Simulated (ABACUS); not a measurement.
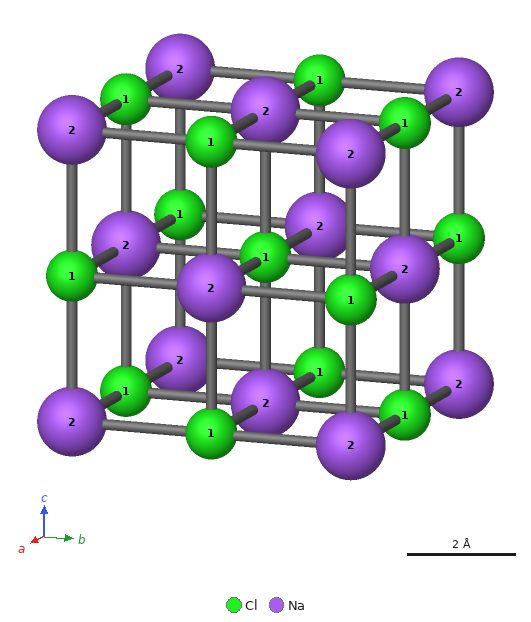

*The input geometry (ball-and-stick view of the cell 4 times as large as that of the calculation, set on its symmetry axes, seen slightly off an axis; atoms are numbered from 1 in the order of the input).*

Near neighbours in the crystal (not all of them lie inside the picture): Cl has 6 Na at 2.79 Å; Na has 6 Cl at 2.79 Å.

## Band-structure run of NaCl

The run: band-structure run of NaCl (Fm-3m, 2 atoms in the cell). Method and program: Kohn-Sham DFT of a periodic cell, SCAN, SG15 ONCV 1.2 PBE, no spin polarisation (ABACUS 3.10.1).

The structure derives from a Materials Project entry. It belongs to a series of runs on one base structure; here: bands on the converged density.

## Input file
```
INPUT_PARAMETERS
suffix              NaCl
calculation         nscf
basis_type          pw
pseudo_dir          ./
symmetry            -1
dft_functional      scan
ecutwfc             103.0
pseudo_rcut         10
nspin               1
nbands              18
ks_solver           dav
smearing_method     fd
smearing_sigma      0.00367493
scf_thr             1e-08
scf_nmax            100
mixing_type         broyden
mixing_beta         0.7
mixing_tau          1
init_chg            file
pw_diag_thr         1e-07
out_band            1
kpar                4
```

## File STRU
```
ATOMIC_SPECIES
Cl 35.4500 Cl_ONCV_PBE-1.2.upf
Na 22.9898 Na_ONCV_PBE-1.2.upf

LATTICE_CONSTANT
1.8897261246

LATTICE_VECTORS
0.0000000000 2.7940632200 2.7940632200
2.7940632200 0.0000000000 2.7940632200
2.7940632200 2.7940632200 0.0000000000

ATOMIC_POSITIONS
Direct

Cl
0.0
1
0.5000000000 0.5000000000 0.5000000000 1 1 1

Na
0.0
1
0.0000000000 0.0000000000 0.0000000000 1 1 1
```

## File KPT
```
K_POINTS
12
Line
0.00000000 0.00000000 0.00000000 10 // G
0.50000000 0.00000000 0.50000000 10 // X
0.50000000 0.25000000 0.75000000 10 // W
0.37500000 0.37500000 0.75000000 10 // K
0.00000000 0.00000000 0.00000000 10 // G
0.50000000 0.50000000 0.50000000 10 // L
0.62500000 0.25000000 0.62500000 10 // U
0.50000000 0.25000000 0.75000000 10 // W
0.50000000 0.50000000 0.50000000 10 // L
0.37500000 0.37500000 0.75000000 1 // K
0.62500000 0.25000000 0.62500000 10 // U
0.50000000 0.00000000 0.50000000 1 // X
```

Machine: 4 threads of AMD EPYC (Zen 4), 16 GiB of memory available, shared host.

Launched with:
```bash
OMP_NUM_THREADS=1 mpirun -np 4 abacus > log
```

## The program's output
```
ABACUS v3.10.1

               Atomic-orbital Based Ab-initio Computation at UStc

 ------------------------------------------------------------------------------------

 READING GENERAL INFORMATION
                           global_out_dir = OUT.NaCl/
                           global_in_card = INPUT
                               pseudo_dir = ./
                              orbital_dir =
                                    DSIZE = 4
                                    GSIZE = 1

 READING UNITCELL INFORMATION
                                    ntype = 2
                  lattice constant (Bohr) = 1.88973
              lattice constant (Angstrom) = 1

 READING ATOM TYPE 1
                               atom label = Cl
                      L=0, number of zeta = 1
                      L=1, number of zeta = 1
                      L=2, number of zeta = 1
             number of atom for this type = 1

 READING ATOM TYPE 2
                               atom label = Na
                      L=0, number of zeta = 1
                      L=1, number of zeta = 1
                      L=2, number of zeta = 1
             number of atom for this type = 1

                        TOTAL ATOM NUMBER = 2
DIRECT COORDINATES
    atom                   x                   y                   z     mag                  vx                  vy                  vz
taud_Cl1            0.5000000000        0.5000000000        0.5000000000  0.0000        0.0000000000        0.0000000000        0.0000000000
taud_Na1            0.0000000000        0.0000000000        0.0000000000  0.0000        0.0000000000        0.0000000000        0.0000000000

                          Volume (Bohr^3) = 294.398
                             Volume (A^3) = 43.6253

 Lattice vectors: (Cartesian coordinate: in unit of a_0)
                   +0            +2.79406            +2.79406
             +2.79406                  +0            +2.79406
             +2.79406            +2.79406                  +0
 Reciprocal vectors: (Cartesian coordinate: in unit of 2 pi/a_0)
            -0.178951           +0.178951           +0.178951
            +0.178951           -0.178951           +0.178951
            +0.178951           +0.178951           -0.178951
 The esolver type has been set to : ksdft_pw

                PAO radial cut off (Bohr) = 10

 Read in pseudopotential file is Cl_ONCV_PBE-1.2.upf
                     pseudopotential type = NC
          exchange-correlation functional = PBE
                 nonlocal core correction = 0
                        valence electrons = 7
                                     lmax = 1
                           number of zeta = 0
                     number of projectors = 4
                           L of projector = 0
                           L of projector = 0
                           L of projector = 1
                           L of projector = 1
 XC functional updated to : scan
          exchange-correlation functional = SCAN
                PAO radial cut off (Bohr) = 10

 Read in pseudopotential file is Na_ONCV_PBE-1.2.upf
                     pseudopotential type = NC
          exchange-correlation functional = PBE
                 nonlocal core correction = 0
                        valence electrons = 9
                                     lmax = 1
                           number of zeta = 0
                     number of projectors = 4
                           L of projector = 0
                           L of projector = 0
                           L of projector = 1
                           L of projector = 1
 XC functional updated to : scan
          exchange-correlation functional = SCAN
     initial pseudo atomic orbital number = 0

 SETUP THE ELECTRONS NUMBER
            electron number of element Cl = 7
      total electron number of element Cl = 7
            electron number of element Na = 9
      total electron number of element Na = 9
            AUTOSET number of electrons:  = 16
                           occupied bands = 8
                                   NBANDS = 18
                                   NLOCAL = 18

%%%%%%%%%%%%%%%%%%%%%%%%%%%%%%%%%%%%%%%%%%%%%%%%%%%%%%%%%%%%%%%%%%%%%%%%%%%%%%%%%%%%%%%%%%%%%%%%%%%%%%%%%%
 Warning: the number of valence electrons in pseudopotential > 1 for Na: [Ne] 3s1
 Pseudopotentials with additional electrons can yield (more) accurate outcomes, but may be less efficient.
 If you're confident that your chosen pseudopotential is appropriate, you can safely ignore this warning.
%%%%%%%%%%%%%%%%%%%%%%%%%%%%%%%%%%%%%%%%%%%%%%%%%%%%%%%%%%%%%%%%%%%%%%%%%%%%%%%%%%%%%%%%%%%%%%%%%%%%%%%%%%

 SETUP THE PLANE WAVE BASIS
 energy cutoff for charge/potential (unit:Ry) = 412
            fft grid for charge/potential = [ 50, 50, 50 ]
                        fft grid division = [ 1, 1, 1 ]
        big fft grid for charge/potential = [ 50, 50, 50 ]
                                     nbxx = 125000
                                     nrxx = 125000

 SETUP PLANE WAVES FOR CHARGE/POTENTIAL
                    number of plane waves = 41559
                         number of sticks = 1585

 PARALLEL PW FOR CHARGE/POTENTIAL
     PROC   COLUMNS(POT)             PW
        1           1585          41559
 --------------- sum -------------------
        1           1585          41559
                            number of |g| = 390
                                  max |g| = 37.2432
                                  min |g| = 0

----------- Double Check Mixing Parameters Begin ------------
mixing_type: broyden
mixing_beta: 0.7
mixing_gg0: 1
mixing_gg0_min: 0.1
mixing_ndim: 8
----------- Double Check Mixing Parameters End ------------

 SETUP K-POINTS
                                    nspin = 1
                                   nkstot = 102
K-POINTS DIRECT COORDINATES
 KPOINTS    DIRECT_X    DIRECT_Y    DIRECT_Z  WEIGHT
       1  0.00000000  0.00000000  0.00000000  1.0000
       2  0.05000000  0.00000000  0.05000000  1.0000
       3  0.10000000  0.00000000  0.10000000  1.0000
       4  0.15000000  0.00000000  0.15000000  1.0000
       5  0.20000000  0.00000000  0.20000000  1.0000
       6  0.25000000  0.00000000  0.25000000  1.0000
       7  0.30000000  0.00000000  0.30000000  1.0000
       8  0.35000000  0.00000000  0.35000000  1.0000
       9  0.40000000  0.00000000  0.40000000  1.0000
      10  0.45000000  0.00000000  0.45000000  1.0000
      11  0.50000000  0.00000000  0.50000000  1.0000
      12  0.50000000  0.02500000  0.52500000  1.0000
      13  0.50000000  0.05000000  0.55000000  1.0000
      14  0.50000000  0.07500000  0.57500000  1.0000
      15  0.50000000  0.10000000  0.60000000  1.0000
      16  0.50000000  0.12500000  0.62500000  1.0000
      17  0.50000000  0.15000000  0.65000000  1.0000
      18  0.50000000  0.17500000  0.67500000  1.0000
      19  0.50000000  0.20000000  0.70000000  1.0000
      20  0.50000000  0.22500000  0.72500000  1.0000
      21  0.50000000  0.25000000  0.75000000  1.0000
      22  0.48750000  0.26250000  0.75000000  1.0000
      23  0.47500000  0.27500000  0.75000000  1.0000
      24  0.46250000  0.28750000  0.75000000  1.0000
      25  0.45000000  0.30000000  0.75000000  1.0000
      26  0.43750000  0.31250000  0.75000000  1.0000
      27  0.42500000  0.32500000  0.75000000  1.0000
      28  0.41250000  0.33750000  0.75000000  1.0000
      29  0.40000000  0.35000000  0.75000000  1.0000
      30  0.38750000  0.36250000  0.75000000  1.0000
[... 72 further k points ...]

           k-point number in this process = 26
       minimum distributed K point number = 25

[... K-POINTS CARTESIAN COORDINATES: 26 rows ...]

[... K-POINTS DIRECT COORDINATES: 26 rows ...]

 SETUP PLANE WAVES FOR WAVE FUNCTIONS
     energy cutoff for wavefunc (unit:Ry) = 103
              fft grid for wave functions = [ 50, 50, 50 ]
                    number of plane waves = 6231
                         number of sticks = 439

 PARALLEL PW FOR WAVE FUNCTIONS
     PROC   COLUMNS(POT)             PW
        1            439           6231
 --------------- sum -------------------
        1            439           6231

 SETUP NONLOCAL PSEUDOPOTENTIALS IN PLANE WAVE BASIS
 Cl non-local projectors:
 projector 1 L=0
 projector 2 L=0
 projector 3 L=1
 projector 4 L=1
 Na non-local projectors:
 projector 1 L=0
 projector 2 L=0
 projector 3 L=1
 projector 4 L=1
      TOTAL NUMBER OF NONLOCAL PROJECTORS = 16

 Init Non-Local PseudoPotential table :
 Init Non-Local-Pseudopotential done.

                                     npwx = 5218

 -------------------------------------------
 NONSELF-CONSISTENT
 -------------------------------------------
                                 init_chg = file
 try to read charge from file
 Read in the charge density: OUT.NaCl//NaCl-CHARGE-DENSITY.restart
 try to read kinetic energy density from file
 Read in the kinetic energy density: OUT.NaCl//NaCl-TAU-DENSITY.restart

 PW ALGORITHM --------------- ION=   1  ELEC=   1--------------------------------

 k(1/102) Iter steps (avg)=12 threshold=1e-07

 k(2/102) Iter steps (avg)=11 threshold=1e-07

 k(3/102) Iter steps (avg)=12 threshold=1e-07

 k(4/102) Iter steps (avg)=13 threshold=1e-07

 k(5/102) Iter steps (avg)=14 threshold=1e-07

 k(6/102) Iter steps (avg)=17 threshold=1e-07
 k(7/102) Iter steps (avg)=19 threshold=1e-07
 k(8/102) Iter steps (avg)=20 threshold=1e-07

 k(9/102) Iter steps (avg)=20 threshold=1e-07
 k(10/102) Iter steps (avg)=27 threshold=1e-07

 k(11/102) Iter steps (avg)=23 threshold=1e-07
 k(12/102) Iter steps (avg)=21 threshold=1e-07
 k(13/102) Iter steps (avg)=20 threshold=1e-07
 k(14/102) Iter steps (avg)=19 threshold=1e-07
 k(15/102) Iter steps (avg)=23 threshold=1e-07
 k(16/102) Iter steps (avg)=20 threshold=1e-07
 k(17/102) Iter steps (avg)=21 threshold=1e-07
 k(18/102) Iter steps (avg)=21 threshold=1e-07
 k(19/102) Iter steps (avg)=23 threshold=1e-07
 k(20/102) Iter steps (avg)=24 threshold=1e-07
 k(21/102) Iter steps (avg)=23 threshold=1e-07
 k(22/102) Iter steps (avg)=23 threshold=1e-07
 k(23/102) Iter steps (avg)=22 threshold=1e-07
 k(24/102) Iter steps (avg)=21 threshold=1e-07
 k(25/102) Iter steps (avg)=21 threshold=1e-07
 k(26/102) Iter steps (avg)=21 threshold=1e-07
[... levels at 26 k points of this process ...]

 Density error is 0.00000000000
                          Error Threshold = 1.00000000000e-07
----------------------------------------------------------
     Energy           Rydberg                 eV
----------------------------------------------------------
 E_KohnSham     -115.8070687641      -1575.6360038696
 E_KS(sigma->0) -115.8070687641      -1575.6360038696
 E_Harris       -115.8070687641      -1575.6360038696
 E_band         -18.1256780540       -246.6125016473
 E_one_elec     -62.6338419313       -852.1771378971
 E_Hartree      34.9650351007        475.7237081401
 E_xc           -18.6935240097       -254.3384422315
 E_Ewald        -69.4447379239       -944.8441318811
 E_entropy(-TS) 0.0000000000         0.0000000000
 E_descf        0.0000000000         0.0000000000
 E_exx          0.0000000000         0.0000000000
 E_Fermi        0.2904983874         3.9524333283
----------------------------------------------------------

 charge density convergence is achieved
 final etot is -1575.6360039 eV
 EFERMI = 3.9524333283 eV

 STATE ENERGY(eV) AND OCCUPATIONS    NSPIN == 1
 1/26 kpoint (Cartesian) = 0.0000 0.0000 0.0000 (5065 pws)
       1       -50.1872      0.0196078
       2       -20.4691      0.0196078
       3       -20.4691      0.0196078
       4       -20.4691      0.0196078
       5       -12.4147      0.0196078
       6        1.00423      0.0196078
       7        1.00423      0.0196078
       8        1.00423      0.0196078
       9        6.92477    2.98540e-28
      10        13.0026    4.82966e-81
      11        13.0026    4.82966e-81
      12        13.0026    4.82966e-81
      13        15.4562        0.00000
      14        15.4562        0.00000
      15        16.6383        0.00000
      16        19.7154        0.00000
      17        19.7154        0.00000
      18        19.7154        0.00000

 2/26 kpoint (Cartesian) = 0.0000 0.017895 0.0000 (5125 pws)
       1       -50.1872      0.0196078
       2       -20.4699      0.0196078
       3       -20.4693      0.0196078
       4       -20.4693      0.0196078
       5       -12.4036      0.0196078
       6       0.931304      0.0196078
       7       0.986630      0.0196078
       8       0.986630      0.0196078
       9        7.04344    2.78150e-29
      10        12.8057    2.47866e-79
      11        13.0690    1.27937e-81
      12        13.0690    1.27937e-81
      13        15.2636        0.00000
      14        15.4937        0.00000
      15        16.9292        0.00000
      16        19.7840        0.00000
      17        19.7840        0.00000
      18        19.8869        0.00000

 3/26 kpoint (Cartesian) = 0.0000 0.035790 0.0000 (5141 pws)
       1       -50.1871      0.0196078
       2       -20.4721      0.0196078
       3       -20.4699      0.0196078
       4       -20.4699      0.0196078
       5       -12.3717      0.0196078
       6       0.734771      0.0196078
       7       0.936267      0.0196078
       8       0.936267      0.0196078
       9        7.37509    3.66136e-32
      10        12.3466    2.40670e-75
      11        13.2648    2.54875e-83
      12        13.2648    2.54875e-83
      13        14.7717        0.00000
      14        15.6055        0.00000
      15        17.6702        0.00000
      16        19.9899        0.00000
      17        19.9899        0.00000
      18        20.3363        0.00000

 4/26 kpoint (Cartesian) = 0.0000 0.053685 0.0000 (5157 pws)
       1       -50.1870      0.0196078
       2       -20.4754      0.0196078
       3       -20.4709      0.0196078
       4       -20.4709      0.0196078
       5       -12.3228      0.0196078
       6       0.464994      0.0196078
       7       0.859818      0.0196078
       8       0.859818      0.0196078
       9        7.86058    2.22179e-36
      10        11.8084    1.13836e-70
      11        13.5791    4.74200e-86
      12        13.5791    4.74200e-86
      13        14.1371        0.00000
      14        15.7881        0.00000
      15        18.6765        0.00000
      16        20.3318        0.00000
      17        20.3318        0.00000
      18        20.9604        0.00000

 5/26 kpoint (Cartesian) = 0.0000 0.071580 0.0000 (5185 pws)
       1       -50.1868      0.0196078
       2       -20.4790      0.0196078
       3       -20.4721      0.0196078
       4       -20.4721      0.0196078
       5       -12.2627      0.0196078
       6       0.173113      0.0196078
       7       0.766723      0.0196078
       8       0.766723      0.0196078
       9        8.42823    2.60681e-41
      10        11.2851    3.99697e-66
      11        13.4898    2.83138e-85
      12        13.9965        0.00000
      13        13.9965        0.00000
      14        16.0351        0.00000
      15        19.8514        0.00000
      16        20.8016        0.00000
      17        20.8016        0.00000
      18        21.6979        0.00000

 6/26 kpoint (Cartesian) = 0.0000 0.089475 0.0000 (5201 pws)
       1       -50.1867      0.0196078
       2       -20.4826      0.0196078
       3       -20.4734      0.0196078
       4       -20.4734      0.0196078
       5       -12.1980      0.0196078
       6      -0.102727      0.0196078
       7       0.667418      0.0196078
       8       0.667418      0.0196078
       9        8.99478    3.12736e-46
      10        10.8168    4.66726e-62
      11        12.9396    1.70128e-80
      12        14.4991        0.00000
      13        14.4991        0.00000
      14        16.3358        0.00000
      15        21.1490        0.00000
      16        21.3562        0.00000
      17        21.3562        0.00000
      18        22.4856        0.00000

[... levels at 20 further k points ...]

 --------------------------------------------
 !FINAL_ETOT_IS -1575.636003869607 eV
 --------------------------------------------

 Output bands in file: OUT.NaCl/BANDS_1.dat
```

## Standard output
```
ABACUS v3.10.1

               Atomic-orbital Based Ab-initio Computation at UStc

 dft_functional readin is: scan
 dft_functional in pseudopot file is: PBE
 Please make sure this is what you need
 dft_functional readin is: scan
 dft_functional in pseudopot file is: PBE
 Please make sure this is what you need

%%%%%%%%%%%%%%%%%%%%%%%%%%%%%%%%%%%%%%%%%%%%%%%%%%%%%%%%%%%%%%%%%%%%%%%%%%%%%%%%%%%%%%%%%%%%%%%%%%%%%%%%%
 Warning: the number of valence electrons in pseudopotential > 1 for Na: [Ne] 3s1
 Pseudopotentials with additional electrons can yield (more) accurate outcomes, but may be less efficient.
 If you're confident that your chosen pseudopotential is appropriate, you can safely ignore this warning.
%%%%%%%%%%%%%%%%%%%%%%%%%%%%%%%%%%%%%%%%%%%%%%%%%%%%%%%%%%%%%%%%%%%%%%%%%%%%%%%%%%%%%%%%%%%%%%%%%%%%%%%%%

 UNIFORM GRID DIM        : 50 * 50 * 50
 UNIFORM GRID DIM(BIG)   : 50 * 50 * 50
 ---------------------------------------------------------
 ---------------------------------------------------------
 SPIN    KPOINTS         PROCESSORS  THREADS
 1       102             4           4
 ---------------------------------------------------------
 Use plane wave basis
 ---------------------------------------------------------
 ELEMENT NATOM       XC
 Cl      1
 Na      1
 ---------------------------------------------------------
 Initial plane wave basis and FFT box
 ---------------------------------------------------------
 -------------------------------------------
 NONSELF-CONSISTENT :
 -------------------------------------------
 START CHARGE      : file
 ITER       ETOT/eV          EDIFF/eV         DRHO         DKIN     TIME/s
 DA1     -1.57563600e+03   0.00000000e+00   0.0000e+00   0.0000e+00  41.19
```

## Results in brief

- outcome: converged
- space group (tolerance 0.01 Å): Fm-3m (225)
- electrons treated: 16
- Fermi energy of the self-consistent step: 5.897 eV
- gap on the band path: 5.92 eV
- wall time: 42 s (CPU time 2.8 min)
- peak memory: 0.56 GiB
